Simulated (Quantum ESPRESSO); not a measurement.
Run report: CaS, band-structure run (part 1 of 2)

CaS (Fm-3m, 2 atoms in the cell), computed with Kohn-Sham DFT of a periodic cell, PBEsol, GBRV 1.5 PBEsol, no spin polarisation (Quantum ESPRESSO 7.5).

The structure derives from an entry of the Crystallography Open Database.

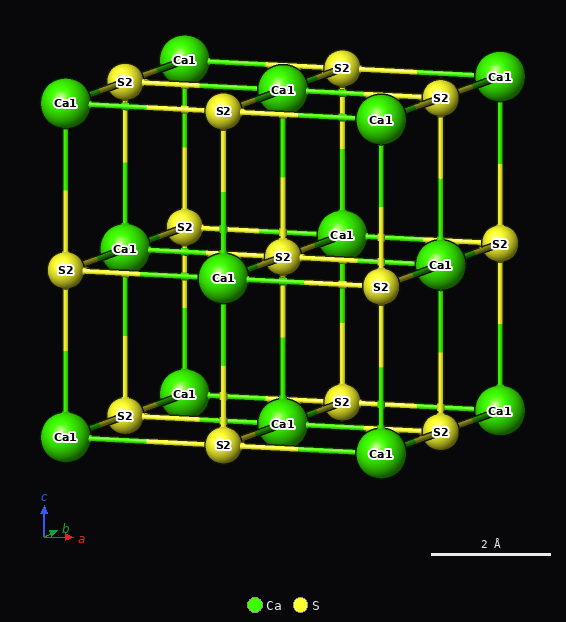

Fig. 1: The structure (ball-and-stick view of the cell 4 times as large as that of the calculation, set on its symmetry axes, seen slightly off an axis; atoms are numbered from 1 in the order of the input). An atom can appear more than once, as a periodic image. Near neighbours in the periodic cell (some may lie outside the picture): Ca has 6 S at 2.84 Å; S has 6 Ca at 2.84 Å.

### Input file
```
&CONTROL
  calculation = 'scf'
  prefix = 'pwscf'
  outdir = './tmp'
  pseudo_dir = './pseudo'
  tprnfor = .true.
  tstress = .true.
  disk_io = 'low'
/
&SYSTEM
  ibrav = 0
  nat = 2
  ntyp = 2
  ecutwfc = 45
  ecutrho = 360
  nbnd = 14
  occupations = 'smearing'
  smearing = 'fd'
  degauss = 0.00367493
/
&ELECTRONS
  conv_thr = 4d-10
  electron_maxstep = 120
  mixing_beta = 0.5
/
ATOMIC_SPECIES
Ca    40.0780 ca_pbesol_v1.uspp.F.UPF
S     32.0600 s_pbesol_v1.4.uspp.F.UPF
CELL_PARAMETERS angstrom
   0.0000000000    2.8430000000    2.8430000000
   2.8430000000    0.0000000000    2.8430000000
   2.8430000000    2.8430000000    0.0000000000
ATOMIC_POSITIONS crystal
Ca     0.0000000000    0.0000000000    0.0000000000
S      0.5000000000    0.5000000000    0.5000000000
K_POINTS automatic
8 8 8 0 0 0
```

### File bands.in
```
&CONTROL
  calculation = 'bands'
  prefix = 'pwscf'
  outdir = './tmp'
  pseudo_dir = './pseudo'
  disk_io = 'low'
  verbosity = 'high'
/
&SYSTEM
  ibrav = 0
  nat = 2
  ntyp = 2
  ecutwfc = 45
  ecutrho = 360
  nbnd = 14
  occupations = 'smearing'
  smearing = 'fd'
  degauss = 0.00367493
/
&ELECTRONS
  conv_thr = 1d-08
  electron_maxstep = 120
  mixing_beta = 0.5
  diago_full_acc = .true.
  startingwfc = 'random'
/
ATOMIC_SPECIES
Ca    40.0780 ca_pbesol_v1.uspp.F.UPF
S     32.0600 s_pbesol_v1.4.uspp.F.UPF
CELL_PARAMETERS angstrom
   0.0000000000    2.8430000000    2.8430000000
   2.8430000000    0.0000000000    2.8430000000
   2.8430000000    2.8430000000    0.0000000000
ATOMIC_POSITIONS crystal
Ca     0.0000000000    0.0000000000    0.0000000000
S      0.5000000000    0.5000000000    0.5000000000
K_POINTS crystal
60
 0.0000000000  0.0000000000  0.0000000000 1
 0.0625000000  0.0000000000  0.0625000000 1
 0.1250000000  0.0000000000  0.1250000000 1
 0.1875000000  0.0000000000  0.1875000000 1
 0.2500000000  0.0000000000  0.2500000000 1
 0.3125000000  0.0000000000  0.3125000000 1
 0.3750000000  0.0000000000  0.3750000000 1
 0.4375000000  0.0000000000  0.4375000000 1
 0.5000000000  0.0000000000  0.5000000000 1
 0.5000000000  0.0625000000  0.5625000000 1
 0.5000000000  0.1250000000  0.6250000000 1
 0.5000000000  0.1875000000  0.6875000000 1
 0.5000000000  0.2500000000  0.7500000000 1
 0.4375000000  0.3125000000  0.7500000000 1
 0.3750000000  0.3750000000  0.7500000000 1
 0.3375000000  0.3375000000  0.6750000000 1
 0.3000000000  0.3000000000  0.6000000000 1
 0.2625000000  0.2625000000  0.5250000000 1
 0.2250000000  0.2250000000  0.4500000000 1
 0.1875000000  0.1875000000  0.3750000000 1
 0.1500000000  0.1500000000  0.3000000000 1
 0.1125000000  0.1125000000  0.2250000000 1
 0.0750000000  0.0750000000  0.1500000000 1
 0.0375000000  0.0375000000  0.0750000000 1
 0.0000000000  0.0000000000  0.0000000000 1
 0.0625000000  0.0625000000  0.0625000000 1
 0.1250000000  0.1250000000  0.1250000000 1
 0.1875000000  0.1875000000  0.1875000000 1
 0.2500000000  0.2500000000  0.2500000000 1
 0.3125000000  0.3125000000  0.3125000000 1
 0.3750000000  0.3750000000  0.3750000000 1
 0.4375000000  0.4375000000  0.4375000000 1
 0.5000000000  0.5000000000  0.5000000000 1
 0.5250000000  0.4500000000  0.5250000000 1
 0.5500000000  0.4000000000  0.5500000000 1
 0.5750000000  0.3500000000  0.5750000000 1
 0.6000000000  0.3000000000  0.6000000000 1
 0.6250000000  0.2500000000  0.6250000000 1
 0.5833333333  0.2500000000  0.6666666667 1
 0.5416666667  0.2500000000  0.7083333333 1
 0.5000000000  0.2500000000  0.7500000000 1
 0.5000000000  0.2857142857  0.7142857143 1
 0.5000000000  0.3214285714  0.6785714286 1
 0.5000000000  0.3571428571  0.6428571429 1
 0.5000000000  0.3928571429  0.6071428571 1
 0.5000000000  0.4285714286  0.5714285714 1
 0.5000000000  0.4642857143  0.5357142857 1
 0.5000000000  0.5000000000  0.5000000000 1
 0.4821428571  0.4821428571  0.5357142857 1
 0.4642857143  0.4642857143  0.5714285714 1
 0.4464285714  0.4464285714  0.6071428571 1
 0.4285714286  0.4285714286  0.6428571429 1
 0.4107142857  0.4107142857  0.6785714286 1
 0.3928571429  0.3928571429  0.7142857143 1
 0.3750000000  0.3750000000  0.7500000000 1
 0.6250000000  0.2500000000  0.6250000000 1
 0.5937500000  0.1875000000  0.5937500000 1
 0.5625000000  0.1250000000  0.5625000000 1
 0.5312500000  0.0625000000  0.5312500000 1
 0.5000000000  0.0000000000  0.5000000000 1
```

Launch command:
```bash
OMP_NUM_THREADS=1 mpirun -n 2 pw.x -nk 2 -in pw.in > pw.out
OMP_NUM_THREADS=1 mpirun -n 2 pw.x -nk 2 -in bands.in > bands.out
```

### The program's output
```
This program is part of the open-source Quantum ESPRESSO suite
     for quantum simulation of materials; please cite
         "P. Giannozzi et al., J. Phys.:Condens. Matter 21 395502 (2009);
         "P. Giannozzi et al., J. Phys.:Condens. Matter 29 465901 (2017);
         "P. Giannozzi et al., J. Chem. Phys. 152 154105 (2020);
          URL
     in publications or presentations arising from this work. More details at

     Message from routine setup:
     using ibrav=0 with symmetry is DISCOURAGED, use correct ibrav instead

     K-points division:     npool     =       2
     Subspace diagonalization in iterative solution of the eigenvalue problem:
     a serial algorithm will be used

     G-vector sticks info
     --------------------
     sticks:   dense  smooth     PW     G-vecs:    dense   smooth      PW
     Sum        1417     721    211                35749    12627    2109

     Using Slab Decomposition

     bravais-lattice index     =            0
     lattice parameter (alat)  =       7.5979  a.u.
     unit-cell volume          =     310.1396 (a.u.)^3
     number of atoms/cell      =            2
     number of atomic types    =            2
     number of electrons       =        16.00
     number of Kohn-Sham states=           14
     kinetic-energy cutoff     =      45.0000  Ry
     charge density cutoff     =     360.0000  Ry
     scf convergence threshold =      4.0E-10
     mixing beta               =       0.5000
     number of iterations used =            8  plain     mixing
     Exchange-correlation= SLA  PW   PSX  PSC
                           (   1   4  10   8   0   0   0)

     celldm(1)=   7.597850  celldm(2)=   0.000000  celldm(3)=   0.000000
     celldm(4)=   0.000000  celldm(5)=   0.000000  celldm(6)=   0.000000

     crystal axes: (cart. coord. in units of alat)
               a(1) = (   0.000000   0.707107   0.707107 )
               a(2) = (   0.707107   0.000000   0.707107 )
               a(3) = (   0.707107   0.707107   0.000000 )

     reciprocal axes: (cart. coord. in units 2 pi/alat)
               b(1) = ( -0.707107  0.707107  0.707107 )
               b(2) = (  0.707107 -0.707107  0.707107 )
               b(3) = (  0.707107  0.707107 -0.707107 )

     PseudoPot. # 1 for Ca read from file:
     ca_pbesol_v1.uspp.F.UPF
     Pseudo is Ultrasoft + core correction, Zval = 10.0
     Generated by new atomic code, or converted to UPF format
     Using radial grid of  845 points,  6 beta functions with:
                l(1) =   0
                l(2) =   0
                l(3) =   1
                l(4) =   1
                l(5) =   2
                l(6) =   2
     Q(r) pseudized with  8 coefficients,  rinner =    1.500   1.500   1.500
                                                       1.500   1.500

     PseudoPot. # 2 for S  read from file:
     s_pbesol_v1.4.uspp.F.UPF
     Pseudo is Ultrasoft + core correction, Zval =  6.0
     Generated by new atomic code, or converted to UPF format
     Using radial grid of  907 points,  6 beta functions with:
                l(1) =   0
                l(2) =   0
                l(3) =   1
                l(4) =   1
                l(5) =   2
                l(6) =   2
     Q(r) pseudized with  8 coefficients,  rinner =    1.300   1.300   1.300
                                                       1.300   1.300

     atomic species   valence    mass     pseudopotential
     Ca               10.00    40.07800     Ca( 1.00)
     S                 6.00    32.06000     S ( 1.00)

     48 Sym. Ops., with inversion, found

   Cartesian axes

     site n.     atom                  positions (alat units)
         1        Ca     tau(   1) = (   0.0000000   0.0000000   0.0000000  )
         2        S      tau(   2) = (   0.7071068   0.7071068   0.7071068  )

     number of k points=    29  Fermi-Dirac smearing, width (Ry)=  0.0037
                       cart. coord. in units 2pi/alat
        k(    1) = (   0.0000000   0.0000000   0.0000000), wk =   0.0039062
        k(    2) = (   0.0883883   0.0883883  -0.0883883), wk =   0.0312500
        k(    3) = (   0.1767767   0.1767767  -0.1767767), wk =   0.0312500
        k(    4) = (   0.2651650   0.2651650  -0.2651650), wk =   0.0312500
        k(    5) = (  -0.3535534  -0.3535534   0.3535534), wk =   0.0156250
        k(    6) = (   0.1767767   0.0000000   0.0000000), wk =   0.0234375
        k(    7) = (   0.2651650   0.0883883  -0.0883883), wk =   0.0937500
        k(    8) = (   0.3535534   0.1767767  -0.1767767), wk =   0.0937500
        k(    9) = (  -0.2651650  -0.4419417   0.4419417), wk =   0.0937500
        k(   10) = (  -0.1767767  -0.3535534   0.3535534), wk =   0.0937500
        k(   11) = (  -0.0883883  -0.2651650   0.2651650), wk =   0.0937500
        k(   12) = (   0.0000000  -0.1767767   0.1767767), wk =   0.0468750
        k(   13) = (   0.3535534   0.0000000   0.0000000), wk =   0.0234375
        k(   14) = (   0.4419417   0.0883883  -0.0883883), wk =   0.0937500
        k(   15) = (  -0.1767767  -0.5303301   0.5303301), wk =   0.0937500
        k(   16) = (  -0.0883883  -0.4419417   0.4419417), wk =   0.0937500
        k(   17) = (   0.0000000  -0.3535534   0.3535534), wk =   0.0468750
        k(   18) = (   0.5303301  -0.0000000   0.0000000), wk =   0.0234375
        k(   19) = (  -0.0883883  -0.6187184   0.6187184), wk =   0.0937500
        k(   20) = (   0.0000000  -0.5303301   0.5303301), wk =   0.0468750
        k(   21) = (  -0.7071068   0.0000000   0.0000000), wk =   0.0117188
        k(   22) = (   0.3535534   0.1767767   0.0000000), wk =   0.0937500
        k(   23) = (  -0.2651650  -0.4419417   0.6187184), wk =   0.1875000
        k(   24) = (  -0.1767767  -0.3535534   0.5303301), wk =   0.0937500
        k(   25) = (  -0.1767767  -0.5303301   0.7071068), wk =   0.0937500
        k(   26) = (  -0.0883883  -0.4419417   0.6187184), wk =   0.1875000
        k(   27) = (   0.0000000  -0.3535534   0.5303301), wk =   0.0937500
        k(   28) = (  -0.7071068   0.1767767  -0.0000000), wk =   0.0468750
        k(   29) = (  -0.7071068   0.3535534   0.0000000), wk =   0.0234375

     Dense  grid:    35749 G-vectors     FFT dimensions: (  45,  45,  45)

     Smooth grid:    12627 G-vectors     FFT dimensions: (  36,  36,  36)

     Initial potential from superposition of free atoms

     starting charge      15.9948, renormalised to      16.0000
     Starting wfcs are   14 randomized atomic wfcs

     Self-consistent Calculation

     iteration #  1     ecut=    45.00 Ry     beta= 0.50
     Davidson diagonalization with overlap
     ethr =  1.00E-02,  avg # of iterations =  3.7

     Threshold (ethr) on eigenvalues was too large:
     Diagonalizing with lowered threshold

     Davidson diagonalization with overlap
     ethr =  4.15E-04,  avg # of iterations =  2.4

     total energy              =     -99.16545201 Ry
     estimated scf accuracy    <       0.06310219 Ry

     iteration #  2     ecut=    45.00 Ry     beta= 0.50
     Davidson diagonalization with overlap
     ethr =  3.94E-04,  avg # of iterations =  2.0

     total energy              =     -99.17880629 Ry
     estimated scf accuracy    <       0.00540505 Ry

     iteration #  3     ecut=    45.00 Ry     beta= 0.50
     Davidson diagonalization with overlap
     ethr =  3.38E-05,  avg # of iterations =  3.6

     total energy              =     -99.17973729 Ry
     estimated scf accuracy    <       0.00096118 Ry
```

The PBEsol band structure behind this (2 atoms in its input) took 37 s (wall time) on 2 MPI ranks of Intel Xeon Platinum 8259CL (Skylake/Cascade Lake). The host was shared with other jobs, which can slow a run.
